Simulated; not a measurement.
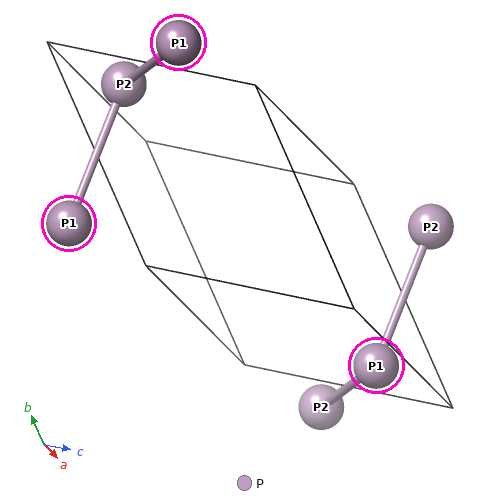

The system is P (Imma, No. 74; 2 atoms in the cell); the picture shows the reference structure. Atom P1 is moved over a plane while all other atoms and the cell stay fixed (its periodic images move with it) (x along [1 0 0], y along [0 1 0], z along [0 0 1] of the conventional cell). Coordinates scanned: (1) shift of P1 along the Cartesian direction [1 1 0]; (2) shift of P1 along z. The grid has 5 × 5 points; 14 points were computed and 9 follow by symmetry. At 2 points there is no value. Points are written as (first, second). Energies: eV per cell, counted from the lowest grid point. The reference cell is the one listed in the database, not relaxed at this level. Theory: DFT PBEsol, scalar-relativistic, plane waves, PAW. Settings: cutoff 420 eV, k-mesh 18×18×18, gaussian smearing 0.15 eV, no spin polarisation.

Its coordinates:

```yaml
crystal:
  lattice:
    - [-1.69151, 2.51517, 1.85894]
    - [1.69151, -2.51517, 1.85894]
    - [1.69151, 2.51517, -1.85894]
  atoms:
    - { symbol: P, position: [0.80331, 0.05331, 0.75000] }
    - { symbol: P, position: [0.19669, 0.94669, 0.25000] }
```

Range: shift of P1 along the Cartesian direction [1 1 0] from −0.30 to 0.30 Å; shift of P1 along z from −0.30 to 0.30 Å.

What will the energy surface look like?

The lowest grid point is at (0.00 Å, 0.00 Å). It is the only kind of minimum in the scanned range. The highest grid point, (−0.30 Å, 0.30 Å), lies 1.08 eV above the lowest. Fitted over the points near the minimum, the curvatures are about 3.3 and 8.2 eV/Å² along the soft and the stiff direction.

```csv
"second ↓, first →",−0.30,−0.15,0.00,0.15,0.30
0.30,1.08,0.75,0.64,0.75,1.08
0.15,0.52,–,0.18,–,0.52
0.00,0.21,0.05,0.00,0.05,0.21
−0.15,0.10,0.04,0.03,0.04,0.10
−0.30,0.09,0.10,0.13,0.10,0.09
```

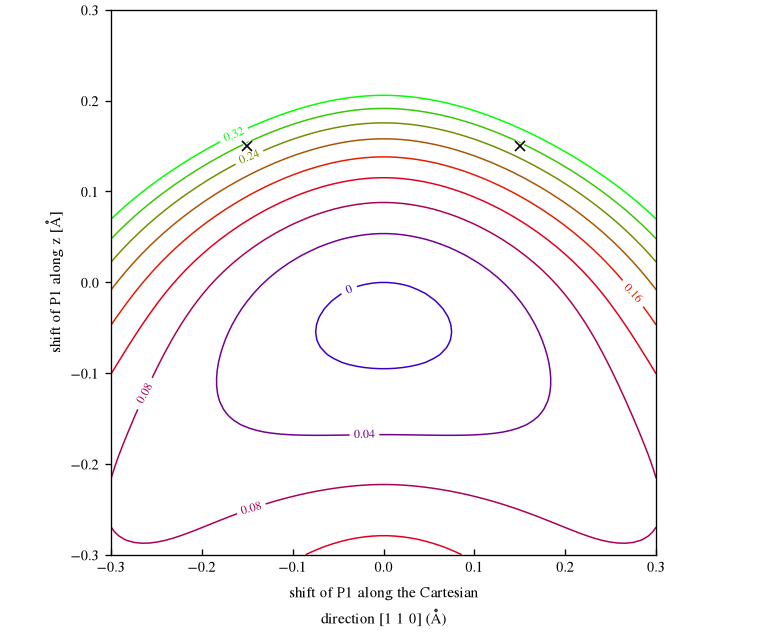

The picture shows contour lines labelled in eV (none above 0.32), crosses at grid points without a value. Between grid points the surface is interpolated.
